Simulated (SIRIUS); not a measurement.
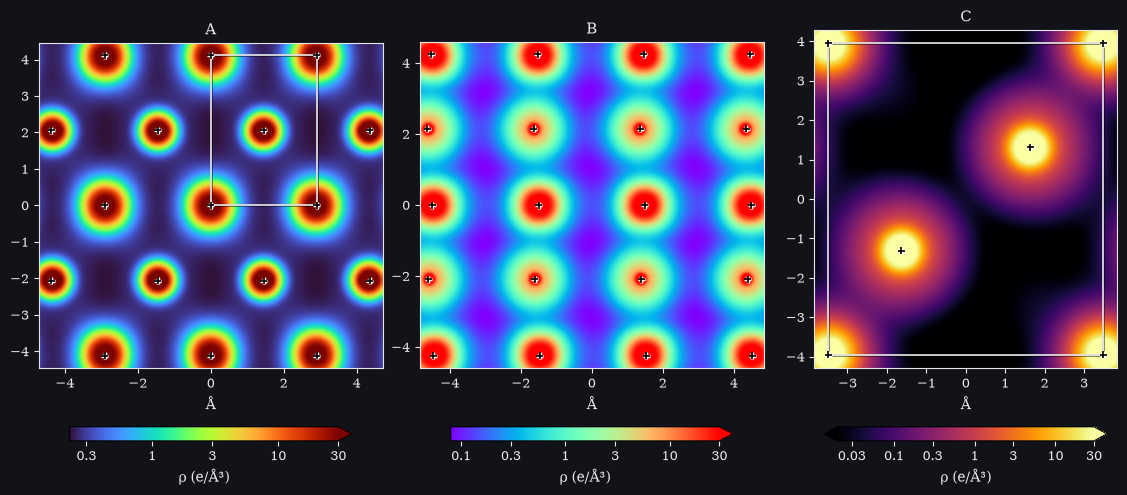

The electron density of 3 systems, each on a plane through atoms (crosses mark nuclei in the plane).

Theory: SIRIUS, Kohn-Sham DFT of a periodic cell, PBE, all-electron FP-LAPW.

System 1: CoO, the (11̄0) plane of the conventional cell. Space group P1; a cell that goes back to a database of computed crystals (as listed there, or changed since), not necessarily the ambient phase; spin-polarised.

```
Co O
1.0
     1.50547   -0.86918   -2.43993
    -1.50547   -0.86918   -2.43993
     0.00000    1.73837   -2.43993
Co O
1 1
Direct
  0.99408 0.00346 0.02680
  0.50924 0.50223 0.47888
```

System 2: PbI$_{2}$, the (110) plane of the conventional cell. Space group P-3m1.

System 3: AlFe, the (11̄0) plane of the conventional cell. Space group Pm-3m; spin-polarised.

```
Fe Al
1.0
     2.91000    0.00000    0.00000
     0.00000    2.91000    0.00000
     0.00000    0.00000    2.91000
Fe Al
1 1
Cartesian
  1.4550 1.4550 1.4550
  0.0000 0.0000 0.0000
```

Question: Which map belongs to which system?

Answer: Panel A is system 3, AlFe: the plane holds Fe and Al. Al–Fe (2.52 Å): ρ is about 0.3 e/Å³ halfway. Panel B is system 1, CoO: the plane holds Co and O. Co–O (2.10 Å): ρ at the midpoint is about 0.44 e/Å³. Panel C is system 2, PbI$_{2}$: the plane holds Pb and I. Pb–I (3.21 Å): ρ is about 0.21 e/Å³ halfway.

Wall-clock times: PBE band structure (2 runs, 2 to 3 atoms), 87 s to 5.9 min each; PBE single point (2 atoms), 9.2 min. They ran on one thread of various AMD EPYC, Arm Neoverse and Intel Xeon processors. The times give a sense of scale, and aren't a controlled comparison. The hosts were shared, so the times are rough.
